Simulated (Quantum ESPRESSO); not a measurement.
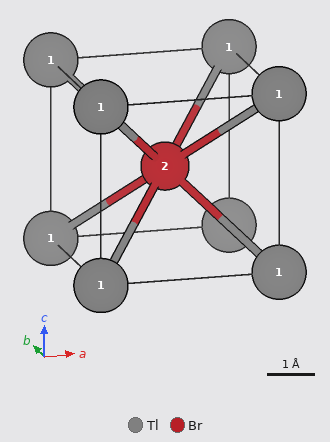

Figure 1. The input geometry (ball-and-stick view of the cell of the calculation, seen slightly off an axis; atoms are numbered from 1 in the order of the input). Near neighbours in the crystal (not all of them lie inside the picture): Tl has 8 Br at 3.45 Å; Br has 8 Tl at 3.45 Å.

## TlBr: band-structure run (part 1 of 2)

TlBr (Pm-3m, 2 atoms in the cell), computed with Kohn-Sham DFT of a periodic cell, PBE, spin-orbit coupling, PseudoDojo 0.4 FR PBE standard, no spin polarisation (Quantum ESPRESSO 7.5).

The structure derives from an entry of the Crystallography Open Database.

**The input**
```
&CONTROL
  calculation = 'scf'
  prefix = 'pwscf'
  outdir = './tmp'
  pseudo_dir = './pseudo'
  tprnfor = .true.
  tstress = .true.
  disk_io = 'low'
/
&SYSTEM
  ibrav = 0
  nat = 2
  ntyp = 2
  ecutwfc = 62
  nbnd = 32
  occupations = 'smearing'
  smearing = 'fd'
  degauss = 0.00367493
  noncolin = .true.
  lspinorb = .true.
/
&ELECTRONS
  conv_thr = 4d-10
  electron_maxstep = 120
  mixing_beta = 0.5
/
ATOMIC_SPECIES
Tl   204.3800 Tl.upf
Br    79.9040 Br.upf
CELL_PARAMETERS angstrom
   3.9800000000    0.0000000000    0.0000000000
   0.0000000000    3.9800000000    0.0000000000
   0.0000000000    0.0000000000    3.9800000000
ATOMIC_POSITIONS crystal
Tl     0.0000000000    0.0000000000    0.0000000000
Br     0.5000000000    0.5000000000    0.5000000000
K_POINTS automatic
7 7 7 0 0 0
```

**File bands.in**
```
&CONTROL
  calculation = 'bands'
  prefix = 'pwscf'
  outdir = './tmp'
  pseudo_dir = './pseudo'
  disk_io = 'low'
  verbosity = 'high'
/
&SYSTEM
  ibrav = 0
  nat = 2
  ntyp = 2
  ecutwfc = 62
  nbnd = 32
  occupations = 'smearing'
  smearing = 'fd'
  degauss = 0.00367493
  noncolin = .true.
  lspinorb = .true.
/
&ELECTRONS
  conv_thr = 1d-08
  electron_maxstep = 120
  mixing_beta = 0.5
  diago_full_acc = .true.
/
ATOMIC_SPECIES
Tl   204.3800 Tl.upf
Br    79.9040 Br.upf
CELL_PARAMETERS angstrom
   3.9800000000    0.0000000000    0.0000000000
   0.0000000000    3.9800000000    0.0000000000
   0.0000000000    0.0000000000    3.9800000000
ATOMIC_POSITIONS crystal
Tl     0.0000000000    0.0000000000    0.0000000000
Br     0.5000000000    0.5000000000    0.5000000000
K_POINTS crystal
60
 0.0000000000  0.0000000000  0.0000000000 1
 0.0000000000  0.0714285714  0.0000000000 1
 0.0000000000  0.1428571429  0.0000000000 1
 0.0000000000  0.2142857143  0.0000000000 1
 0.0000000000  0.2857142857  0.0000000000 1
 0.0000000000  0.3571428571  0.0000000000 1
 0.0000000000  0.4285714286  0.0000000000 1
 0.0000000000  0.5000000000  0.0000000000 1
 0.0714285714  0.5000000000  0.0000000000 1
 0.1428571429  0.5000000000  0.0000000000 1
 0.2142857143  0.5000000000  0.0000000000 1
 0.2857142857  0.5000000000  0.0000000000 1
 0.3571428571  0.5000000000  0.0000000000 1
 0.4285714286  0.5000000000  0.0000000000 1
 0.5000000000  0.5000000000  0.0000000000 1
 0.4545454545  0.4545454545  0.0000000000 1
 0.4090909091  0.4090909091  0.0000000000 1
 0.3636363636  0.3636363636  0.0000000000 1
 0.3181818182  0.3181818182  0.0000000000 1
 0.2727272727  0.2727272727  0.0000000000 1
 0.2272727273  0.2272727273  0.0000000000 1
 0.1818181818  0.1818181818  0.0000000000 1
 0.1363636364  0.1363636364  0.0000000000 1
 0.0909090909  0.0909090909  0.0000000000 1
 0.0454545455  0.0454545455  0.0000000000 1
 0.0000000000  0.0000000000  0.0000000000 1
 0.0357142857  0.0357142857  0.0357142857 1
 0.0714285714  0.0714285714  0.0714285714 1
 0.1071428571  0.1071428571  0.1071428571 1
 0.1428571429  0.1428571429  0.1428571429 1
 0.1785714286  0.1785714286  0.1785714286 1
 0.2142857143  0.2142857143  0.2142857143 1
 0.2500000000  0.2500000000  0.2500000000 1
 0.2857142857  0.2857142857  0.2857142857 1
 0.3214285714  0.3214285714  0.3214285714 1
 0.3571428571  0.3571428571  0.3571428571 1
 0.3928571429  0.3928571429  0.3928571429 1
 0.4285714286  0.4285714286  0.4285714286 1
 0.4642857143  0.4642857143  0.4642857143 1
 0.5000000000  0.5000000000  0.5000000000 1
 0.4545454545  0.5000000000  0.4545454545 1
 0.4090909091  0.5000000000  0.4090909091 1
 0.3636363636  0.5000000000  0.3636363636 1
 0.3181818182  0.5000000000  0.3181818182 1
 0.2727272727  0.5000000000  0.2727272727 1
 0.2272727273  0.5000000000  0.2272727273 1
 0.1818181818  0.5000000000  0.1818181818 1
 0.1363636364  0.5000000000  0.1363636364 1
 0.0909090909  0.5000000000  0.0909090909 1
 0.0454545455  0.5000000000  0.0454545455 1
 0.0000000000  0.5000000000  0.0000000000 1
 0.5000000000  0.5000000000  0.0000000000 1
 0.5000000000  0.5000000000  0.0625000000 1
 0.5000000000  0.5000000000  0.1250000000 1
 0.5000000000  0.5000000000  0.1875000000 1
 0.5000000000  0.5000000000  0.2500000000 1
 0.5000000000  0.5000000000  0.3125000000 1
 0.5000000000  0.5000000000  0.3750000000 1
 0.5000000000  0.5000000000  0.4375000000 1
 0.5000000000  0.5000000000  0.5000000000 1
```

Hardware: 1 thread of AMD EPYC (Zen 4), 16 GiB of memory available, shared host.

Run as:
```bash
OMP_NUM_THREADS=1 pw.x -in pw.in > pw.out
OMP_NUM_THREADS=1 pw.x -in bands.in > bands.out
```

**What the program printed**
```
This program is part of the open-source Quantum ESPRESSO suite
     for quantum simulation of materials; please cite
         "P. Giannozzi et al., J. Phys.:Condens. Matter 21 395502 (2009);
         "P. Giannozzi et al., J. Phys.:Condens. Matter 29 465901 (2017);
         "P. Giannozzi et al., J. Chem. Phys. 152 154105 (2020);
          URL
     in publications or presentations arising from this work. More details at

     Message from routine setup:
     using ibrav=0 with symmetry is DISCOURAGED, use correct ibrav instead

     G-vector sticks info
     --------------------
     sticks:   dense  smooth     PW     G-vecs:    dense   smooth      PW
     Sum        1109    1109    325                28113    28113    4385

     Using Slab Decomposition

     bravais-lattice index     =            0
     lattice parameter (alat)  =       7.5211  a.u.
     unit-cell volume          =     425.4473 (a.u.)^3
     number of atoms/cell      =            2
     number of atomic types    =            2
     number of electrons       =        20.00
     number of Kohn-Sham states=           32
     kinetic-energy cutoff     =      62.0000  Ry
     charge density cutoff     =     248.0000  Ry
     scf convergence threshold =      4.0E-10
     mixing beta               =       0.5000
     number of iterations used =            8  plain     mixing
     Exchange-correlation= PBE
                           (   1   4   3   4   0   0   0)
     Non magnetic calculation with spin-orbit

     celldm(1)=   7.521110  celldm(2)=   0.000000  celldm(3)=   0.000000
     celldm(4)=   0.000000  celldm(5)=   0.000000  celldm(6)=   0.000000

     crystal axes: (cart. coord. in units of alat)
               a(1) = (   1.000000   0.000000   0.000000 )
               a(2) = (   0.000000   1.000000   0.000000 )
               a(3) = (   0.000000   0.000000   1.000000 )

     reciprocal axes: (cart. coord. in units 2 pi/alat)
               b(1) = (  1.000000  0.000000  0.000000 )
               b(2) = (  0.000000  1.000000  0.000000 )
               b(3) = (  0.000000  0.000000  1.000000 )

     PseudoPot. # 1 for Tl read from file:
     Tl.upf
     Pseudo is Norm-conserving + core correction, Zval = 13.0
     Generated using ONCVPSP code by D. R. Hamann
     Using radial grid of 2130 points, 10 beta functions with:
                l(1) =   0
                l(2) =   0
                l(3) =   1
                l(4) =   1
                l(5) =   1
                l(6) =   1
                l(7) =   2
                l(8) =   2
                l(9) =   2
               l(10) =   2

     PseudoPot. # 2 for Br read from file:
     Br.upf
     Pseudo is Norm-conserving + core correction, Zval =  7.0
     Generated using ONCVPSP code by D. R. Hamann
     Using radial grid of 1110 points, 10 beta functions with:
                l(1) =   0
                l(2) =   0
                l(3) =   1
                l(4) =   1
                l(5) =   1
                l(6) =   1
                l(7) =   2
                l(8) =   2
                l(9) =   2
               l(10) =   2

     atomic species   valence    mass     pseudopotential
     Tl               13.00   204.38000     Tl( 1.00)
     Br                7.00    79.90400     Br( 1.00)

     48 Sym. Ops., with inversion, found

   Cartesian axes

     site n.     atom                  positions (alat units)
         1        Tl     tau(   1) = (   0.0000000   0.0000000   0.0000000  )
         2        Br     tau(   2) = (   0.5000000   0.5000000   0.5000000  )

     number of k points=    20  Fermi-Dirac smearing, width (Ry)=  0.0037
                       cart. coord. in units 2pi/alat
        k(    1) = (   0.0000000   0.0000000   0.0000000), wk =   0.0029155
        k(    2) = (   0.0000000   0.0000000   0.1428571), wk =   0.0174927
        k(    3) = (   0.0000000   0.0000000   0.2857143), wk =   0.0174927
        k(    4) = (   0.0000000   0.0000000   0.4285714), wk =   0.0174927
        k(    5) = (   0.0000000   0.1428571   0.1428571), wk =   0.0349854
        k(    6) = (   0.0000000   0.1428571   0.2857143), wk =   0.0699708
        k(    7) = (   0.0000000   0.1428571   0.4285714), wk =   0.0699708
        k(    8) = (   0.0000000   0.2857143   0.2857143), wk =   0.0349854
        k(    9) = (   0.0000000   0.2857143   0.4285714), wk =   0.0699708
        k(   10) = (   0.0000000   0.4285714   0.4285714), wk =   0.0349854
        k(   11) = (   0.1428571   0.1428571   0.1428571), wk =   0.0233236
        k(   12) = (   0.1428571   0.1428571   0.2857143), wk =   0.0699708
        k(   13) = (   0.1428571   0.1428571   0.4285714), wk =   0.0699708
        k(   14) = (   0.1428571   0.2857143   0.2857143), wk =   0.0699708
        k(   15) = (   0.1428571   0.2857143   0.4285714), wk =   0.1399417
        k(   16) = (   0.1428571   0.4285714   0.4285714), wk =   0.0699708
        k(   17) = (   0.2857143   0.2857143   0.2857143), wk =   0.0233236
        k(   18) = (   0.2857143   0.2857143   0.4285714), wk =   0.0699708
        k(   19) = (   0.2857143   0.4285714   0.4285714), wk =   0.0699708
        k(   20) = (   0.4285714   0.4285714   0.4285714), wk =   0.0233236

     Dense  grid:    28113 G-vectors     FFT dimensions: (  40,  40,  40)

     Initial potential from superposition of free atoms

     starting charge      19.9944, renormalised to      20.0000
     Starting wfcs are   26 randomized atomic wfcs +    6 random wfcs

     Self-consistent Calculation

     iteration #  1     ecut=    62.00 Ry     beta= 0.50
     Davidson diagonalization with overlap
     ethr =  1.00E-02,  avg # of iterations =  5.1

     Threshold (ethr) on eigenvalues was too large:
     Diagonalizing with lowered threshold

     Davidson diagonalization with overlap
     ethr =  2.76E-04,  avg # of iterations =  2.6

     total energy              =    -152.89502068 Ry
     estimated scf accuracy    <       0.05455618 Ry

     iteration #  2     ecut=    62.00 Ry     beta= 0.50
     Davidson diagonalization with overlap
     ethr =  2.73E-04,  avg # of iterations =  2.6

     total energy              =    -152.90888629 Ry
     estimated scf accuracy    <       0.00357863 Ry

     iteration #  3     ecut=    62.00 Ry     beta= 0.50
     Davidson diagonalization with overlap
     ethr =  1.79E-05,  avg # of iterations =  3.9

     total energy              =    -152.90938460 Ry
     estimated scf accuracy    <       0.00045474 Ry

     iteration #  4     ecut=    62.00 Ry     beta= 0.50
     Davidson diagonalization with overlap
     ethr =  2.27E-06,  avg # of iterations =  4.5

     total energy              =    -152.90942798 Ry
     estimated scf accuracy    <       0.00001202 Ry

     iteration #  5     ecut=    62.00 Ry     beta= 0.50
     Davidson diagonalization with overlap
     ethr =  6.01E-08,  avg # of iterations =  2.0

     total energy              =    -152.90942694 Ry
     estimated scf accuracy    <       0.00000603 Ry

     iteration #  6     ecut=    62.00 Ry     beta= 0.50
     Davidson diagonalization with overlap
     ethr =  3.01E-08,  avg # of iterations =  2.0

     total energy              =    -152.90942824 Ry
     estimated scf accuracy    <       0.00000370 Ry

     iteration #  7     ecut=    62.00 Ry     beta= 0.50
     Davidson diagonalization with overlap
     ethr =  1.85E-08,  avg # of iterations =  1.6

     total energy              =    -152.90942819 Ry
     estimated scf accuracy    <       0.00000056 Ry

     iteration #  8     ecut=    62.00 Ry     beta= 0.50
     Davidson diagonalization with overlap
     ethr =  2.82E-09,  avg # of iterations =  2.0

     total energy              =    -152.90942830 Ry
     estimated scf accuracy    <          2.1E-09 Ry

     iteration #  9     ecut=    62.00 Ry     beta= 0.50
     Davidson diagonalization with overlap
     ethr =  1.05E-11,  avg # of iterations =  2.4
```

Timing: the PBE band structure with spin-orbit coupling behind this (2 atoms in its input) took 2.1 min on one thread of AMD EPYC 9R14 (Zen 4). The machine was shared, so the time is rough.
